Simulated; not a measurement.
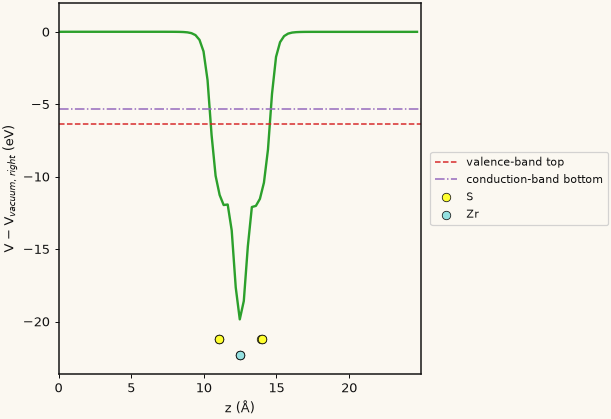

Write a caption with the findings.

Plane-averaged electrostatic potential energy of an electron across the slab; circles at the bottom mark the heights of the atoms. System: a (001) slab cut from ZrS2 (P-3m1), ended by S planes, 12 atoms in the cell, the slab at its places in the relaxed adsorbed structure. Level of theory: DFT PBE+D3(BJ), scalar-relativistic, plane waves, PAW, no spin polarisation, 3×3×1 k mesh, 420 eV cutoff.

From the vacuum level at the right face the ionisation potential is 6.37 eV and the electron affinity 5.32 eV; the left face gives the same. The slab's gap, their difference before rounding, is 1.05 eV. The two vacuum levels nearly agree, so the slab has next to no dipole along its normal. The outermost atoms are 2.9 Å apart, which leaves 22.0 Å of vacuum in a cell 24.9 Å high.

Time and hardware: the PBE+D3(BJ) single point behind this (12 atoms in its input) took 17 s on 2 threads of Intel Xeon Platinum 8175M (Skylake/Cascade Lake), with a peak memory of 1.3 GiB. The host was shared, so the time is rough. The program was a development build.
